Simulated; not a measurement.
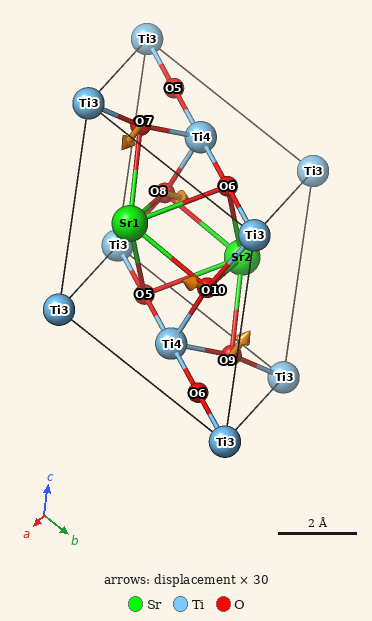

This is a relaxation of solid SrTiO3 (set up in I4/mcm). The starting structure is drawn; orange arrows show the displacements, 30 times their true length.

The picture is a ball-and-stick view of the cell of the calculation, seen slightly off an axis.

Case: volume × 0.97, shape and atoms relaxed.

Method: DFT PBEsol, scalar-relativistic, plane waves, PAW. Settings: plane-wave cutoff 420 eV; k-point mesh 8 × 8 × 8; occupations gaussian; smearing width 0.02 eV; no spin polarisation; cell relaxed at fixed volume; force threshold 0.01 eV/Å; at most 30 steps.

What did the optimiser do to the structure, and how much energy did it gain?

Over 3 accepted moves (4 points after the start) the energy falls by 1.6 meV per cell of the calculation. Largest force component: 0.017 eV/Å at the start, 0.00026 eV/Å at the end. Pressure: 6.07 GPa at the start and 5.92 GPa at the end. At 1 point the geometry stayed and the basis and grid were re-selected for the new cell (energy shift of less than 0.05 meV per cell of the calculation at most each time). The largest moves relative to the cell, 0.029 Å, are those of O7, O8, O9 and O10. O7 goes along [−1 −1 −2]. Sr and Ti stay in place. The drawn cell changes at constant volume: a = b = c 5.449 → 5.451 Å (0.0 %), γ 89.6° → 89.5°. Some distances before and after: Sr1–O10 2.861 → 2.884 Å, Sr1–O10 (another image) 2.594 → 2.576 Å. The space group stays I4/mcm (No. 140). Cost: 60 s on 2 threads of Arm Neoverse V1, with other jobs on the host, peak memory 0.58 GiB.
